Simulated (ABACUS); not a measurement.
**Run report: TlBr, geometry relaxation (part 2 of 2)**

Continued. System: TlBr (Pm-3m, 2 atoms in the cell). Method: Kohn-Sham DFT of a periodic cell, PBE, SSSP 1.3 efficiency PBE, no spin polarisation (ABACUS 3.10.1); cutoff 748.31 eV, 6×6×6 k-mesh, fermi-dirac of 0.05 eV. The structure derives from an entry of the Crystallography Open Database.

Geometry of the input (Å; fractional positions):
```
3.9800  0.0000  0.0000
0.0000  3.9800  0.0000
0.0000  0.0000  3.9800
Tl 0.0000  0.0000  0.0000
Br 0.5000  0.5000  0.5000
```

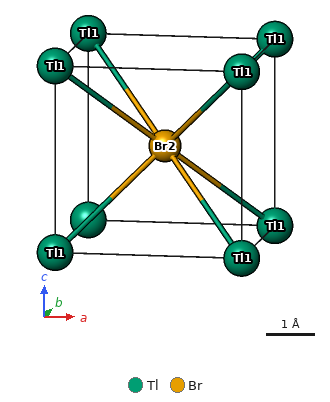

*The geometry at step 1 of the log (ball-and-stick view of the cell of the calculation, seen slightly off an axis; atoms are numbered from 1 in the order of the input).*

**Output, continued**
```
 SETUP NONLOCAL PSEUDOPOTENTIALS IN PLANE WAVE BASIS
 Tl non-local projectors:
 projector 1 L=0
 projector 2 L=0
 projector 3 L=1
 projector 4 L=1
 projector 5 L=2
 projector 6 L=2
 Br non-local projectors:
 projector 1 L=0
 projector 2 L=0
 projector 3 L=1
 projector 4 L=1
 projector 5 L=2
 projector 6 L=2
      TOTAL NUMBER OF NONLOCAL PROJECTORS = 36

 Init Non-Local PseudoPotential table :
 Init Non-Local-Pseudopotential done.

                                     npwx = 3071

 Make real space PAO into reciprocal space.
       max mesh points in Pseudopotential = 789
     dq(describe PAO in reciprocal space) = 0.01
                                    max q = 894

 number of pseudo atomic orbitals for Tl is 3
WARNING: norm of atomic wavefunction # 2 of atomic type Tl is 0.999997, renormalized
WARNING: norm of atomic wavefunction # 3 of atomic type Tl is 0.99757, renormalized

 number of pseudo atomic orbitals for Br is 2
WARNING: norm of atomic wavefunction # 2 of atomic type Br is 0.999998, renormalized

 -------------------------------------------
 SELF-CONSISTENT
 -------------------------------------------
                                 init_chg = atomic

 PW ALGORITHM --------------- ION=   1  ELEC=   1--------------------------------

 Notice: Threshold on eigenvalues was too large.
 hsover_error=0.2 > DRHO=0.0637259
 Origin diag ethr = 0.01
 New diag ethr = 0.000318629

 Density error is 0.062505549566
                          Error Threshold = 0.000318629440041
----------------------------------------------------------
     Energy           Rydberg                 eV
----------------------------------------------------------
 E_KohnSham     -191.9202169342      -2611.2085117009
 E_Harris       -192.3835460969      -2617.5124283635
 E_Fermi        0.4156850787         5.6556856435
----------------------------------------------------------

 PW ALGORITHM --------------- ION=   1  ELEC=   2--------------------------------

 Density error is 0.00533511283466
                          Error Threshold = 0.00031252774783
----------------------------------------------------------
     Energy           Rydberg                 eV
----------------------------------------------------------
 E_KohnSham     -191.9359715469      -2611.4228642035
 E_Harris       -191.9427913598      -2611.5156525184
 E_Fermi        0.4218981103         5.7402182752
----------------------------------------------------------

 PW ALGORITHM --------------- ION=   1  ELEC=   3--------------------------------

 Density error is 0.000432679151714
                          Error Threshold = 2.66755641733e-05
----------------------------------------------------------
     Energy           Rydberg                 eV
----------------------------------------------------------
 E_KohnSham     -191.9368418102      -2611.4347047436
 E_Harris       -191.9794534366      -2612.0144656633
 E_Fermi        0.4158009822         5.6572625925
----------------------------------------------------------

 PW ALGORITHM --------------- ION=   1  ELEC=   4--------------------------------

 Density error is 8.4809269643e-06
                          Error Threshold = 2.16339575857e-06
----------------------------------------------------------
     Energy           Rydberg                 eV
----------------------------------------------------------
 E_KohnSham     -191.9369070327      -2611.4355921414
 E_Harris       -191.9201050718      -2611.2069897358
 E_Fermi        0.4178375397         5.6849713785
----------------------------------------------------------

 PW ALGORITHM --------------- ION=   1  ELEC=   5--------------------------------

 Density error is 5.7615511371e-07
                          Error Threshold = 4.24046348215e-08
----------------------------------------------------------
     Energy           Rydberg                 eV
----------------------------------------------------------
 E_KohnSham     -191.9369112631      -2611.4356496988
 E_Harris       -191.9366351815      -2611.4318934151
 E_Fermi        0.4176820358         5.6828556395
----------------------------------------------------------

 PW ALGORITHM --------------- ION=   1  ELEC=   6--------------------------------

 Density error is 8.47967188556e-08
                          Error Threshold = 2.88077556855e-09
----------------------------------------------------------
     Energy           Rydberg                 eV
----------------------------------------------------------
 E_KohnSham     -191.9369113608      -2611.4356510275
 E_Harris       -191.9384521198      -2611.4566141297
 E_Fermi        0.4176214423         5.6820312225
----------------------------------------------------------

 PW ALGORITHM --------------- ION=   1  ELEC=   7--------------------------------

 Density error is 5.50166396787e-10
                          Error Threshold = 4.23983594278e-10
----------------------------------------------------------
     Energy           Rydberg                 eV
----------------------------------------------------------
 E_KohnSham     -191.9369113850      -2611.4356513569
 E_KS(sigma->0) -191.9369113850      -2611.4356513568
 E_Harris       -191.9368400274      -2611.4346804874
 E_band         -3.5327296702        -48.0652530080
 E_one_elec     -32.9720815149       -448.6081835231
 E_Hartree      29.3747584079        399.6640917209
 E_xc           -88.1851230648       -1199.8201525132
 E_Ewald        -100.1544652131      -1362.6714070413
 E_entropy(-TS) -0.0000000000        -0.0000000002
 E_descf        0.0000000000         0.0000000000
 E_exx          0.0000000000         0.0000000000
 E_Fermi        0.4176570701         5.6825159628
----------------------------------------------------------

 charge density convergence is achieved
 final etot is -2611.4356514 eV
 EFERMI = 5.6825159628 eV

 STATE ENERGY(eV) AND OCCUPATIONS    NSPIN == 1
 1/5 kpoint (Cartesian) = 0.0000 0.0000 0.0000 (3071 pws)
       1       -8.78056     0.00925926
       2       -5.32558     0.00925926
       3       -5.32558     0.00925926
       4       -5.17085     0.00925926
       5       -5.17085     0.00925926
       6       -5.17085     0.00925926
       7       0.150391     0.00925926
       8        3.58644     0.00925926
       9        3.58644     0.00925926
      10        3.58644     0.00925926
      11        11.7765    1.08472e-55
      12        11.7765    1.08472e-55
      13        11.7765    1.08472e-55
      14        11.8453    2.73533e-56

 2/5 kpoint (Cartesian) = 0.041262 0.0000 0.0000 (3042 pws)
       1       -8.73181      0.0555556
       2       -5.32338      0.0555556
       3       -5.29663      0.0555556
       4       -5.18356      0.0555556
       5       -5.18356      0.0555556
       6       -5.16961      0.0555556
       7     -0.0328090      0.0555556
       8        3.69127      0.0555556
       9        3.69127      0.0555556
      10        3.71008      0.0555556
      11        9.85989    2.88728e-38
      12        11.4484    4.60543e-52
      13        11.4484    4.60543e-52
      14        12.0191    5.08166e-57

 3/5 kpoint (Cartesian) = 0.082524 0.0000 0.0000 (3062 pws)
       1       -8.63014      0.0555556
       2       -5.31914      0.0555556
       3       -5.24030      0.0555556
       4       -5.20894      0.0555556
       5       -5.20894      0.0555556
       6       -5.16737      0.0555556
       7      -0.398989      0.0555556
       8        3.91766      0.0555556
       9        3.91766      0.0555556
      10        4.18517      0.0555556
      11        7.77290    3.87152e-20
      12        10.7965    2.11457e-46
      13        10.7965    2.11457e-46
      14        12.4908    4.06294e-61

 4/5 kpoint (Cartesian) = 0.12379 0.0000 0.0000 (3026 pws)
       1       -8.57702      0.0277778
       2       -5.31703      0.0277778
       3       -5.22138      0.0277778
       4       -5.22138      0.0277778
       5       -5.21292      0.0277778
       6       -5.16615      0.0277778
       7      -0.579509      0.0277778
       8        4.04109      0.0277778
       9        4.04109      0.0277778
      10        4.69523      0.0277778
      11        6.67141    7.14937e-11
      12        10.4740    6.68911e-44
      13        10.4740    6.68911e-44
      14        12.8733    9.65971e-65

 5/5 kpoint (Cartesian) = 0.041262 0.041262 0.0000 (3057 pws)
       1       -8.68845       0.111111
       2       -5.30838       0.111111
       3       -5.27978       0.111111
       4       -5.19140       0.111111
       5       -5.18372       0.111111
       6       -5.18000       0.111111
       7     -0.0788274       0.111111
       8        3.15679       0.111111
       9        3.77815       0.111111
      10        4.24231       0.111111
      11        9.33261    2.19486e-33
      12        10.5006    1.57286e-43
      13        11.3052    1.61356e-50
      14        12.7396    5.60831e-63

------------------------------------------------------------------------------------------
 TOTAL-FORCE (eV/Angstrom)
------------------------------------------------------------------------------------------
                       Tl1         0.0000000000         0.0000000000         0.0000000000
                       Br1         0.0000000000         0.0000000000         0.0000000000
------------------------------------------------------------------------------------------

----------------------------------------------------------------
 TOTAL-STRESS (KBAR)
----------------------------------------------------------------
         0.2780473486         0.0000000000        -0.0000000000
         0.0000000000         0.2780473486         0.0000000000
        -0.0000000000        -0.0000000000         0.2780473486
----------------------------------------------------------------
 TOTAL-PRESSURE: 0.278047 KBAR

 --------------------------------------------
 !FINAL_ETOT_IS -2611.4356513568964147 eV
 --------------------------------------------
```

**File opt.log**
```
                Step[ FC]          Energy          fmax
BFGSLineSearch:    0[  0]    -2611.423406       0.2051
BFGSLineSearch:    1[  1]    -2611.433728       0.0627
BFGSLineSearch:    2[  2]    -2611.435651       0.0057
```

**Standard output**
```
ABACUS v3.10.1

               Atomic-orbital Based Ab-initio Computation at UStc

%%%%%%%%%%%%%%%%%%%%%%%%%%%%%%%%%%%%%%%%%%%%%%%%%%%%%%%%%%%%%%%%%%%%%%%%%%%%%%%%%%%%%%%%%%%%%%%%%%%%%%%%%
 Warning: the number of valence electrons in pseudopotential > 3 for Tl: [Xe] 4f14 5d10 6s2 6p1
 Pseudopotentials with additional electrons can yield (more) accurate outcomes, but may be less efficient.
 If you're confident that your chosen pseudopotential is appropriate, you can safely ignore this warning.
%%%%%%%%%%%%%%%%%%%%%%%%%%%%%%%%%%%%%%%%%%%%%%%%%%%%%%%%%%%%%%%%%%%%%%%%%%%%%%%%%%%%%%%%%%%%%%%%%%%%%%%%%

 UNIFORM GRID DIM        : 36 * 36 * 36
 UNIFORM GRID DIM(BIG)   : 54 * 54 * 54
 UNIFORM GRID DIM(DENSE) : 54 * 54 * 54
 ---------------------------------------------------------
 Self-consistent calculations for electrons
 ---------------------------------------------------------
 SPIN    KPOINTS         PROCESSORS  THREADS
 1       20              4           4
 ---------------------------------------------------------
 Use plane wave basis
 ---------------------------------------------------------
 ELEMENT NATOM       XC
 Tl      1
 Br      1
 ---------------------------------------------------------
 Initial plane wave basis and FFT box
 ---------------------------------------------------------
 -------------------------------------------
 SELF-CONSISTENT :
 -------------------------------------------
 START CHARGE      : atomic
 ITER       ETOT/eV          EDIFF/eV         DRHO
 DA1     -2.61121309e+03   0.00000000e+00   6.0556e-02
 DA2     -2.61142132e+03  -2.08228605e-01   5.1253e-03
 DA3     -2.61143281e+03  -1.14908381e-02   4.0950e-04
 DA4     -2.61143367e+03  -8.60962187e-04   8.6334e-06
 DA5     -2.61143373e+03  -5.82167732e-05   6.0436e-07
 DA6     -2.61143373e+03  -1.40717137e-06   8.6830e-08
 DA7     -2.61143373e+03  -3.37263759e-07   4.4923e-10
----------------------------------------------------------------
 TOTAL-STRESS (KBAR)
----------------------------------------------------------------
         3.0914634408        -0.0000000000        -0.0000000000
        -0.0000000000         3.0914634408         0.0000000000
        -0.0000000000         0.0000000000         3.0914634408
----------------------------------------------------------------
 TOTAL-PRESSURE: 3.091463 KBAR
```

**Trajectory as extended XYZ (Å, eV, eV/Å), 3 frames, from step=0 to step=2**
```
2
Lattice="3.9800 0.0000 0.0000 0.0000 3.9800 0.0000 0.0000 0.0000 3.9800" Properties=species:S:1:pos:R:3:forces:R:3 step=0 energy=-2611.42341 pressure_GPa=1.04
Tl    0.0000    0.0000    0.0000    0.0000   0.0000   0.0000
Br    1.9900    1.9900    1.9900    0.0000   0.0000   0.0000
2
Lattice="4.0210 0.0000 0.0000 0.0000 4.0210 0.0000 0.0000 0.0000 4.0210" Properties=species:S:1:pos:R:3:forces:R:3 step=1 energy=-2611.43373 pressure_GPa=0.31
Tl    0.0000    0.0000    0.0000    0.0000   0.0000   0.0000
Br    2.0105    2.0105    2.0105    0.0000   0.0000   0.0000
2
Lattice="4.0392 0.0000 0.0000 0.0000 4.0392 0.0000 0.0000 0.0000 4.0392" Properties=species:S:1:pos:R:3:forces:R:3 step=2 energy=-2611.43565 pressure_GPa=0.03
Tl    0.0000    0.0000    0.0000    0.0000   0.0000   0.0000
Br    2.0196    2.0196    2.0196    0.0000   0.0000   0.0000
```

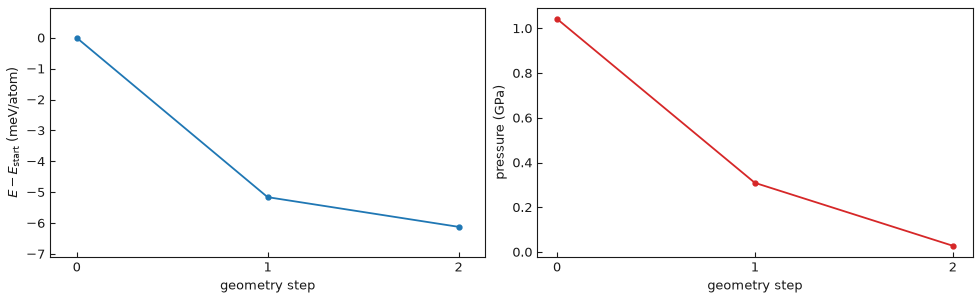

*Progress of the relaxation, step by step (steps are counted from 0).*

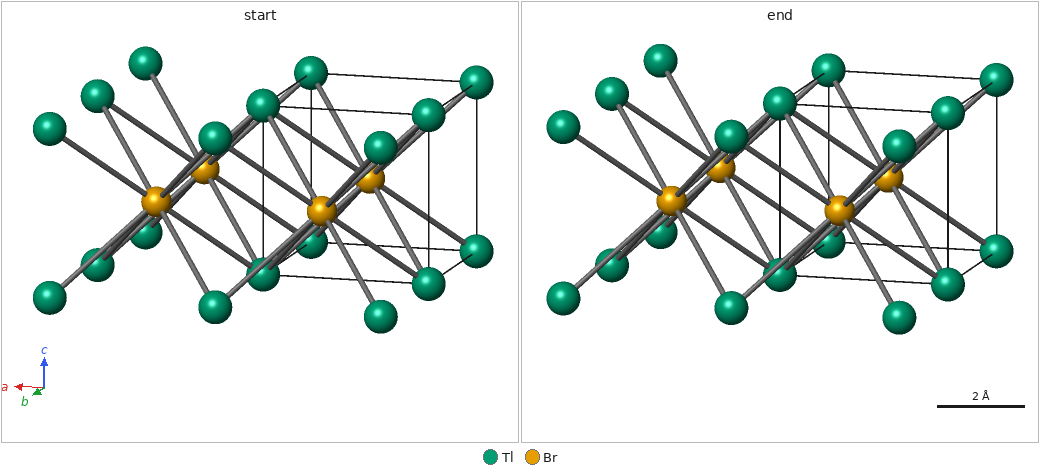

*Before (left) and after (right) the relaxation, at one scale (ball-and-stick view of the cell of the calculation, repeated 2 × 2 × 1, seen at an oblique angle).*

The energy falls by 6.1 meV per atom in 2 geometry steps. All forces vanish by symmetry, so only the cell relaxes. Pressure: 1.04 GPa at the start and 0.03 GPa at the end. No atom moves by more than 0.005 Å relative to the cell. The drawn cell changes as follows: a = b = c 3.980 → 4.039 Å (+1.5 %); the volume changes by +4.5 %. Distances before and after: Tl1–Br2 3.447 → 3.498 Å. The space group stays Pm-3m (No. 221). (Atoms are counted from 1 in the order of the input.)
